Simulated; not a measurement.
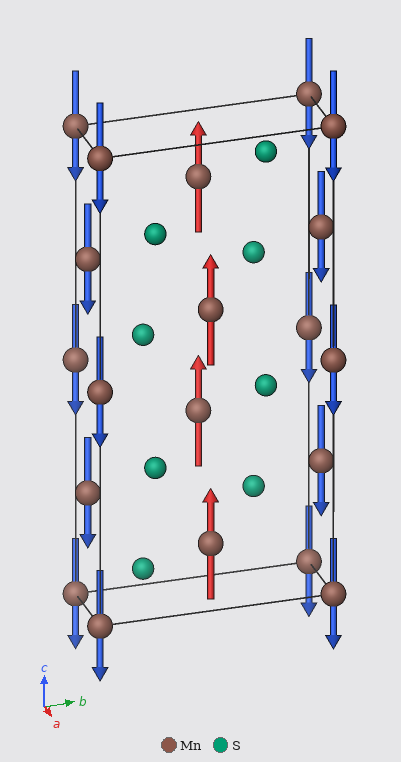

An orthographic spheres-only view of the structure, slightly off an axis. One simulation cell is framed, with atoms on its boundary repeated. Arrows are the site magnetic moments above 0.25 μB (those induced on non-metal atoms are left out); longer means larger, and red and blue are up and down (without spin-orbit coupling the axis itself is arbitrary).

This is the state reached for MnS. The numbers come from DFT PBE, scalar-relativistic, plane waves, PAW, using a plane-wave cutoff of 420 eV, an 8×5×3 grid in reciprocal space, Gaussian smearing of 0.05 eV, collinear spins.

Characterise the magnetic order.

Answer. Antiferromagnetic (within this cell). Site moments: 4 Mn +4.1 μB and 4 Mn −4.1 μB. The net spin moment of the whole cell is 0.0 μB.

Source of the structure: a structure listed in the Materials Project. Earlier steps of the study may have refined or changed the cell and positions. It went into a calculation with the program.

Cost: the PBE single point behind this (16 atoms in its input) took 3 min of wall time on 2 threads of Arm Neoverse V2, with a peak memory of 2.7 GiB. The host was shared, and the program was a development build.
